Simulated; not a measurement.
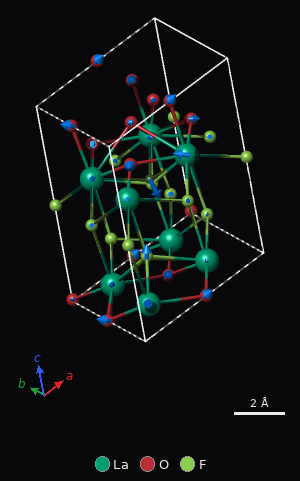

This is a relaxation of a defect cell of composition La₈O₉F₈. The starting structure is drawn faded, the final one solid; blue arrows show the displacements, magnified 5 times.

Style: ball-and-stick. Shown: the cell of the calculation, reduced to other axes (origin shifted), slightly off an axis. Lengths and directions refer to the drawn axes.

Atoms near the defect were shaken at random by about 0.05 Å in each direction, so part of the fall in energy undoes that.

These are results of DFT PBE, scalar-relativistic, plane waves, PAW, not measurements. Set-up: plane-wave cutoff 420 eV; k-point mesh 2 × 2 × 2; occupations gaussian; smearing width 0.02 eV; no spin polarisation; atoms relaxed in a fixed cell; force threshold 0.03 eV/Å; at most 40 steps.

Describe the change and its energy.

The energy falls by 0.873 eV per cell of the calculation in 4 geometry steps. The largest force component goes from 1.4 to 0.022 eV/Å. The largest move is that of an F atom, 0.19 Å roughly along [1 1 −3]. Largest moves by element: F 0.19 Å, O 0.16 Å, La 0.14 Å. The cell doesn't change. Near-neighbour distances that change, for instance: F–La 2.708 → 2.524 Å, La–O 2.523 → 2.361 Å, La–O 2.497 → 2.356 Å, F–La 2.458 → 2.597 Å. Bond angles that change, for instance: La–O–La 117.2° → 109.9°, La–O–La 100.6° → 107.8°, La–F–La 107.2° → 100.1°.

Limits of the set-up: the k-point mesh may be coarse for a cell with partly filled bands; the periodic images lie only 8.1 Å apart, so the values are limited by the cell's size.

The PBE relaxation behind this (25 atoms in its input) needed 11 s on 8 threads of AMD EPYC 9R45 (Zen 5), with a peak memory of 2.2 GiB. Launch command: `dft run input.yaml --threads 8 --pin off --max-ram 14336MiB --backend cpu --events-out ev --progress --plain --runs-dir out`. The host was shared, and the program was a development build.
